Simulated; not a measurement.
Run report: HfSi, single-point calculation (part 1 of 2)

The run: single-point calculation of HfSi (slab, 32 atoms in the cell). Method and program: DFT r2SCAN, scalar-relativistic, plane waves, PAW, no spin polarisation.

The structure derives from an entry of the Crystallography Open Database. It belongs to a series of runs on one base structure; here: (0 1 1) slab cut from the bulk. Figures and captions count atoms from 1; the log counts them from 0 in places.

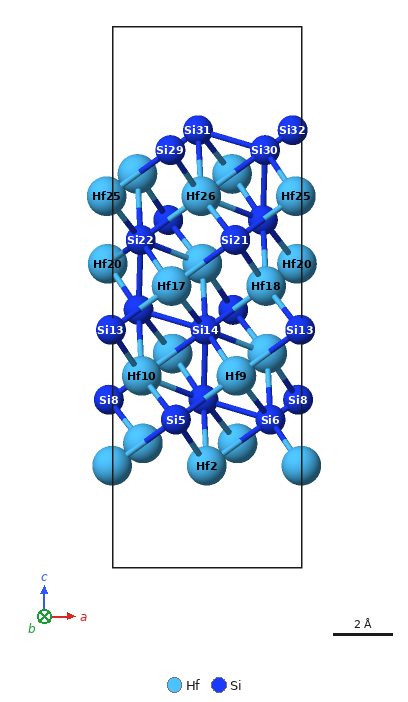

**Figure 1.** The structure as given in the input (ball-and-stick view of the cell of the calculation, with the vacuum cut short, along the b axis; atoms are numbered from 1 in the order of the input). An atom can appear more than once, as a periodic image.

The input
```yaml
crystal:
  lattice:
    - [6.4461500632, 0.0, 0.0]
    - [0.0, 6.862844392, 0.0]
    - [0.0, 0.0, 26.4285898574]
  atoms:
    - { symbol: Hf, position: [0.9971248836, 0.1756138747, 0.2837835859] }
    - { symbol: Hf, position: [0.4971248836, 0.3243861253, 0.2837835859] }
    - { symbol: Hf, position: [0.1598946933, 0.6756138747, 0.312467987] }
    - { symbol: Hf, position: [0.6598946933, 0.8243861253, 0.312467987] }
    - { symbol: Si, position: [0.3341302693, 0.0428633008, 0.3431729633] }
    - { symbol: Si, position: [0.8341302693, 0.4571366992, 0.3431729633] }
    - { symbol: Si, position: [0.4799088845, 0.5428633008, 0.3688630607] }
    - { symbol: Si, position: [0.9799088845, 0.9571366992, 0.3688630607] }
    - { symbol: Hf, position: [0.6541444605, 0.1756138747, 0.399568037] }
    - { symbol: Hf, position: [0.1541444605, 0.3243861253, 0.399568037] }
    - { symbol: Hf, position: [0.8169142702, 0.6756138747, 0.4282524381] }
    - { symbol: Hf, position: [0.3169142702, 0.8243861253, 0.4282524381] }
    - { symbol: Si, position: [0.9911498462, 0.0428633008, 0.4589574144] }
    - { symbol: Si, position: [0.4911498462, 0.4571366992, 0.4589574144] }
    - { symbol: Si, position: [0.1369284614, 0.5428633008, 0.4846475119] }
    - { symbol: Si, position: [0.6369284614, 0.9571366992, 0.4846475119] }
    - { symbol: Hf, position: [0.3111640374, 0.1756138747, 0.5153524881] }
    - { symbol: Hf, position: [0.8111640374, 0.3243861253, 0.5153524881] }
    - { symbol: Hf, position: [0.473933847, 0.6756138747, 0.5440368892] }
    - { symbol: Hf, position: [0.973933847, 0.8243861253, 0.5440368892] }
    - { symbol: Si, position: [0.6481694231, 0.0428633008, 0.5747418655] }
    - { symbol: Si, position: [0.1481694231, 0.4571366992, 0.5747418655] }
    - { symbol: Si, position: [0.7939480383, 0.5428633008, 0.600431963] }
    - { symbol: Si, position: [0.2939480383, 0.9571366992, 0.600431963] }
    - { symbol: Hf, position: [0.9681836143, 0.1756138747, 0.6311369393] }
    - { symbol: Hf, position: [0.4681836143, 0.3243861253, 0.6311369393] }
    - { symbol: Hf, position: [0.1309534239, 0.6756138747, 0.6598213404] }
    - { symbol: Hf, position: [0.6309534239, 0.8243861253, 0.6598213404] }
    - { symbol: Si, position: [0.3051889999, 0.0428633008, 0.6905263167] }
    - { symbol: Si, position: [0.8051889999, 0.4571366992, 0.6905263167] }
    - { symbol: Si, position: [0.4509676152, 0.5428633008, 0.7162164141] }
    - { symbol: Si, position: [0.9509676152, 0.9571366992, 0.7162164141] }
basis:
  ecutwfc: 500
kpoints:
  mp_grid: { grid: [6, 5, 1] }
hamiltonian:
  xc: r2scan
scf:
  occupations: { method: gaussian, width: 0.1 }
output:
  forces: true
  stress: true
  eigenvalues: true
efield:
  axis: 3
  dipole_correction: true
  ramp_width: 0.04
```

Hardware: 4 threads of Arm Neoverse V2, 24 GiB of memory available, shared host.

Run as:
```bash
dft run input.yaml --threads 4 --pin off --max-ram 10240MiB --backend cpu --events-out ev --progress --plain --runs-dir out
```

Output
```
Engine: dft, aarch64-unknown-linux-gnu
Pseudopotentials: kind: paw
Pseudopotential: Hf, paw, valence charge 26, recommended cutoff 500 eV (meta_gga), Hf.paw
Pseudopotential: Si, paw, valence charge 4, recommended cutoff 500 eV (meta_gga), Si.paw
Functional definition: r2SCAN
  parameter k0 = 0.174
  parameter k1 = 0.065
  parameter a1 = 4.9479
  exchange = r2scan_x(k0 = k0, k1 = k1, a1 = a1)
  correlation = r2scan_c
Crystal: 32 atoms, lattice volume = 1169.172 Å³
Basis set: ecut = 500 eV, 29731 PW (Γ), exchange–correlation on 192×216×800 points (64 copies of the dense FFT grid, shifted against one another)
Bands: 288, of which v1, the nominal top of the filled ones, is band 240 counted from 1 (239 counted from 0)
Symmetry: 2 space group operations
Space group: Pc (ITA 7), of the structure as read, at distance tolerance 1.1e-4 Å
k-points: 12 of 30 (time reversal used)
Non-local potential: Hf, projectors of the file, l = 0: 3, l = 1: 2, l = 2: 2, l = 3: 3
Non-local potential: Si, projectors of the file, l = 0: 2, l = 1: 2, l = 2: 2
PAW form: soft (Blöchl's): semilocal exchange-correlation on the pseudo side does not see the compensation charge
PAW frozen core: Hf, regenerated for the run's functional (the file was generated under x = pbe(κ = 0.804, μ = 0.2195149727645171), c = pbe(β = 0.06672455060314922))
PAW frozen core: Si, regenerated for the run's functional (the file was generated under x = pbe(κ = 0.804, μ = 0.2195149727645171), c = pbe(β = 0.06672455060314922))
PAW one-centre angular grid: Hf, 974 points (default); XC on 160 Gauss nodes
PAW one-centre angular grid: Si, 302 points (default); XC on 160 Gauss nodes
Initial density: superposition of atomic densities (neutral atoms: chi_scale 0, normalization atom), corrected by the library's trained network
Initial wavefunctions: pseudopotential atomic-orbital guess
Functional: x = r2scan, c = r2scan; τ floored in thin density (d = 2e-4 eV/Å³)
SCF iter   1: F=—  HF=-261966.880559 eV  |F-HF|=—  |Δ(HF+E_count)|=         —  Δρ=5.99e-3  dr2=1.89e0  dr2_τ=5.25e-1  ethr=1.77e-3  p=-0.336 e·Å  D=-5.21e-2 V/Å  ΔV_dip=1.38 eV  dr2_dipole=4.32e-1  V_vac-E_F(+/−)=5.38/4.01 eV  ⟨swp⟩=7.0  Hψ=12962  notcnv=0  defer=65
efield: sawtooth ramp at fractional position 0.9800 (placed from the atoms, in the widest stretch of the axis that holds none; the zero of the levels goes with the place), width 0.0400; the density the first Hamiltonian is built on has a dipole p = -0.336 e·Å; the dipole correction subtracts the counter field D = -5.21e-2 V/Å, which shifts the + side's vacuum level by +1.38 eV against the − side's; the planar-averaged density in the ramp window peaks in size at 9.2e-5 e/Å³
preconditioner: auto → LDOS  [metal: Δε(μ)=0.030 eV  Ē_g=11.992 eV  σ=0.100 eV  W_gap=0.17  n_scr=274 (ndim 8)  ℏωp=20.4 eV  f_vac=0.466  D(μ)=13.95/eV (n_scr^D=68)  β→1.0]
SCF iter   2: F=—  HF=-261967.761669 eV  |F-HF|=—  |Δ(HF+E_count)|=   8.81e-1  Δρ=7.26e-3  dr2=1.04e0  dr2_τ=1.28e-1  ethr=3.94e-4  p=-0.331 e·Å  D=-5.13e-2 V/Å  ΔV_dip=1.36 eV  dr2_dipole=5.75e-2  V_vac-E_F(+/−)=5.14/3.79 eV  ⟨swp⟩=2.7  Hψ=7073  notcnv=0  defer=464
SCF iter   3: F=—  HF=-261967.069370 eV  |F-HF|=—  |Δ(HF+E_count)|=   6.92e-1  Δρ=2.09e-3  dr2=9.42e-2  dr2_τ=1.43e-3  ethr=2.17e-4  p=-0.327 e·Å  D=-5.06e-2 V/Å  ΔV_dip=1.34 eV  dr2_dipole=2.60e-3  V_vac-E_F(+/−)=5.20/3.86 eV  ⟨swp⟩=2.5  Hψ=7149  notcnv=0  defer=464
SCF iter   4: F=—  HF=-261967.014072 eV  |F-HF|=—  |Δ(HF+E_count)|=   5.53e-2  Δρ=5.14e-4  dr2=4.82e-3  dr2_τ=2.56e-4  ethr=1.96e-5  p=-0.319 e·Å  D=-4.93e-2 V/Å  ΔV_dip=1.30 eV  dr2_dipole=5.74e-5  V_vac-E_F(+/−)=5.21/3.91 eV  ⟨swp⟩=2.9  Hψ=7126  notcnv=0  defer=464
SCF iter   5: F=—  HF=-261967.012732 eV  |F-HF|=—  |Δ(HF+E_count)|=   1.34e-3  Δρ=1.73e-4  dr2=1.12e-3  dr2_τ=6.01e-5  ethr=1.00e-6  p=-0.316 e·Å  D=-4.89e-2 V/Å  ΔV_dip=1.29 eV  dr2_dipole=2.14e-4  V_vac-E_F(+/−)=5.21/3.91 eV  ⟨swp⟩=2.4  Hψ=5915  notcnv=0  defer=464
SCF iter   6: F=—  HF=-261967.012553 eV  |F-HF|=—  |Δ(HF+E_count)|=   1.78e-4  Δρ=7.80e-5  dr2=1.17e-4  dr2_τ=9.34e-6  ethr=2.32e-7  p=-0.316 e·Å  D=-4.89e-2 V/Å  ΔV_dip=1.29 eV  dr2_dipole=2.61e-6  V_vac-E_F(+/−)=5.21/3.92 eV  ⟨swp⟩=3.0  Hψ=6007  notcnv=0  defer=464
SCF iter   7: F=—  HF=-261967.012563 eV  |F-HF|=—  |Δ(HF+E_count)|=   9.49e-6  Δρ=2.99e-5  dr2=2.91e-5  dr2_τ=1.12e-6  ethr=2.44e-8  p=-0.316 e·Å  D=-4.90e-2 V/Å  ΔV_dip=1.29 eV  dr2_dipole=7.51e-6  V_vac-E_F(+/−)=5.21/3.91 eV  ⟨swp⟩=3.0  Hψ=7966  notcnv=0  defer=464
SCF iter   8: F=—  HF=-261967.011602 eV  |F-HF|=—  |Δ(HF+E_count)|=   9.61e-4  Δρ=1.33e-5  dr2=5.57e-6  dr2_τ=1.89e-7  ethr=6.07e-9  p=-0.317 e·Å  D=-4.90e-2 V/Å  ΔV_dip=1.30 eV  dr2_dipole=7.21e-7  V_vac-E_F(+/−)=5.21/3.91 eV  ⟨swp⟩=2.2  Hψ=5650  notcnv=0  defer=464
SCF iter   9: F=—  HF=-261967.011603 eV  |F-HF|=—  |Δ(HF+E_count)|=   1.67e-6  Δρ=4.99e-6  dr2=5.15e-7  dr2_τ=3.23e-8  ethr=1.16e-9  p=-0.317 e·Å  D=-4.90e-2 V/Å  ΔV_dip=1.30 eV  dr2_dipole=5.07e-9  V_vac-E_F(+/−)=5.21/3.91 eV  ⟨swp⟩=3.0  Hψ=5754  notcnv=0  defer=464
SCF iter  10: F=—  HF=-261967.011604 eV  |F-HF|=—  |Δ(HF+E_count)|=   3.65e-7  Δρ=2.40e-6  dr2=1.43e-7  dr2_τ=1.41e-8  ethr=2.08e-11  p=-0.317 e·Å  D=-4.90e-2 V/Å  ΔV_dip=1.30 eV  dr2_dipole=2.58e-8  V_vac-E_F(+/−)=5.21/3.91 eV  ⟨swp⟩=18.0  Hψ=21585  notcnv=0
SCF iter  11: F=-261967.011604 eV  HF=-261967.011604 eV  |F-HF|=1.80e-8  |Δ(HF+E_count)|=   5.20e-8  Δρ=9.67e-7  dr2=1.43e-8  dr2_τ=7.05e-10  ethr=2.08e-11  p=-0.317 e·Å  D=-4.90e-2 V/Å  ΔV_dip=1.30 eV  dr2_dipole=9.77e-11  V_vac-E_F(+/−)=5.21/3.91 eV  ⟨swp⟩=6.4  Hψ=12876  notcnv=0
SCF 1 converged in 11 iterations: F = -261967.011604 eV  dr2 = 1.43e-8
  greatest PAW one-centre occupation: 0.998 electrons in one spin orbital (limit 2), on the Hf atom at site 0 (counted from 0), in its partial waves of l = 3
```

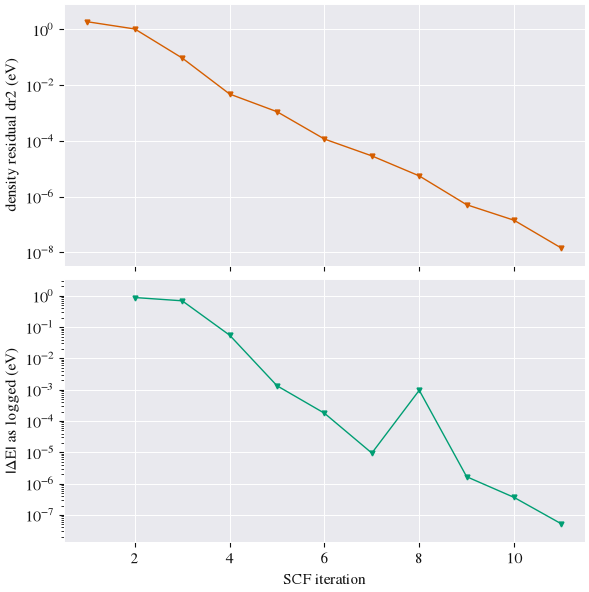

**Figure 2.** Convergence of the self-consistent field: density residual dr2 and size of the energy change against the SCF iteration. The residual falls at every step.

```
SCF converged after 11 iterations
Free energy (F): -261967.011604 eV
Harris-Foulkes:  -261967.011604 eV  (|F-HF|=1.80e-8)
Internal energy: -261966.940714 eV  (E = F + TS)
E sigma→0 (E₀):  -261966.976159 eV
Entropy (-TS):   -0.070890 eV (-2.215 meV/atom)
Fermi energy:    5.778689 eV
Dipole field:    D = -0.049036 V/Å  (p = -0.316834 e·Å, saw-weighted, corrected)
Work function:   Φ+ = 5.2069 eV   Φ− = 3.9109 eV
Levels:          The Fermi level and band energies are counted from a zero that moves with the ramp; work functions are not
--- Per-component energies (eV) ---
  E_band       = -5568.235676
  E_kinetic    = 7438.003002
  E_local      = -701677.219970  (includes V_loc(G=0)·N_el)
  E_nonlocal   = -19587.687164
  E_hartree    = 345385.840436
  E_xc         = -5361.775896
  E_vxc        = -5498.808623  (∫ρ·V_xc dr)
  E_paw        = -119530.181428  (= ΣΔE_a)
  E_vpaw       = 22734.435848  (= ΣTr[D̂ρ^β])
  E_aug_tail   = 0.000055  (compensation charges beyond the density's cutoff)
  E_vtau       = 264.099435  (kinetic-family band-sum trace: ∫τ·v_τ [+ j·A + Jᵃ·Aᵃ] dr)
  E_efield     = 0.007768  (sawtooth field / dipole correction)
  E_vefield    = -12.723315  (∫n·V_field dr)
  E_ewald      = 231362.151062
  E_core_change = 3.921422  (= ΣΔE_core)
  E_smearing   = -0.070890  (= −TS)
  E_closure    = -0.000000  (closes the sum)
  Σ components = -261967.011604   (vs F -261967.011604, Δ=0.00e0)
--- Forces (eV/Å), atoms counted from 1 ---
  atom   1  Hf    -0.21766460     0.08651509     1.13083928
  atom   2  Hf    -0.21766460    -0.08651509     1.13083928
  atom   3  Hf     0.10221286    -0.47302117     0.33622006
  atom   4  Hf     0.10221286     0.47302117     0.33622006
  atom   5  Si     0.04213710    -0.22793604    -0.93288998
  atom   6  Si     0.04213710     0.22793604    -0.93288998
  atom   7  Si     0.05329962     0.00466295    -0.36324720
  atom   8  Si     0.05329962    -0.00466295    -0.36324720
  atom   9  Hf    -0.02864807     0.01608415    -0.14794234
  atom  10  Hf    -0.02864807    -0.01608415    -0.14794234
  atom  11  Hf     0.00402163     0.06720793    -0.14801940
  atom  12  Hf     0.00402163    -0.06720793    -0.14801940
  atom  13  Si    -0.04014993    -0.01948178    -0.00466456
  atom  14  Si    -0.04014993     0.01948178    -0.00466456
  atom  15  Si     0.00005030    -0.05113631     0.13167299
  atom  16  Si     0.00005030     0.05113631     0.13167299
  atom  17  Hf     0.06436233     0.09297653    -0.09499525
  atom  18  Hf     0.06436233    -0.09297653    -0.09499525
  atom  19  Hf     0.09352617     0.17438418    -0.16134403
  atom  20  Hf     0.09352617    -0.17438418    -0.16134403
  atom  21  Si    -0.02872669    -0.00583717     0.18096124
  atom  22  Si    -0.02872669     0.00583717     0.18096124
  atom  23  Si    -0.04740093    -0.04241805     0.13677734
  atom  24  Si    -0.04740093     0.04241805     0.13677734
  atom  25  Hf    -0.07180708    -0.14446301    -0.06140341
  atom  26  Hf    -0.07180708     0.14446301    -0.06140341
  atom  27  Hf     0.41382128    -0.06557903     0.15961981
  atom  28  Hf     0.41382128     0.06557903     0.15961981
  atom  29  Si    -0.91675938    -0.32008226     0.16129819
  atom  30  Si    -0.91675938     0.32008226     0.16129819
  atom  31  Si     0.57771865    -0.17994460    -0.32292099
  atom  32  Si     0.57771865     0.17994460    -0.32292099
  max |Σ_I F_I| component: 7.65e-5 eV/Å
--- Stress (GPa, compression-positive) ---
       -1.939384      -0.000000       0.171604
       -0.000000      -1.421564       0.000000
        0.171604       0.000000      -0.672960
  P = ⅓ Tr σ = -1.3446 GPa (-13.446 kbar)
--- Band table (eV; the first three rows and the last of 12) ---
```

The r2SCAN single point behind this (32 atoms in its input) needed 7 min on 4 threads of Arm Neoverse V2. The machine was shared, so the time is rough. The program was a development build.
